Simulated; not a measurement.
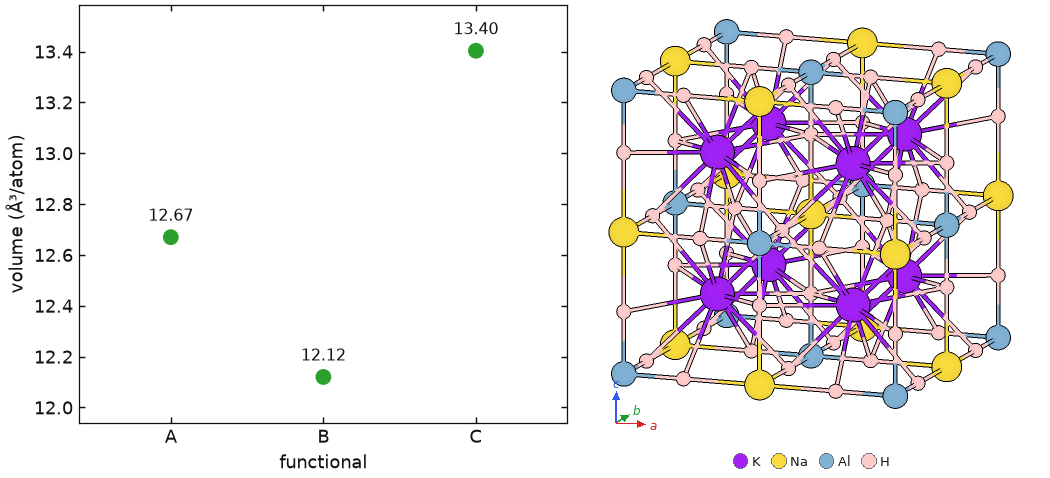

Plotted: volume by functional for K₂NaAlH₆, space group Fm-3m (No. 225). The labels are replaced by letters. In alphabetical order the cases are: LDA; PBE; PBE+D3(BJ). The conventional cell is drawn beside the plot.

Cell as given: a = 5.677 Å, b = 5.677 Å, c = 5.677 Å, α = 60.00°, β = 60.00°, γ = 60.00°; 10 atoms.

Computed with an electronic-structure code: volume and cell lengths of one structure relaxed by several density functionals; plane waves with PAW datasets, Γ-centred k mesh. All runs: no spin polarisation.

occupations Gaussian; smearing width 0.02 eV.

The space group named is that of the starting cell.

Q: Which letter stands for which functional?

A: A: PBE+D3(BJ) (12.7 Å³/atom); B: LDA (12.1 Å³/atom); C: PBE (13.4 Å³/atom).

Time and hardware: 3 of the runs behind this (inputs of 10 atoms) needed 9.5 to 13 s of wall time each, on 2 threads of Arm Neoverse V1. The hosts were shared, so the times are rough. The program was a development build.
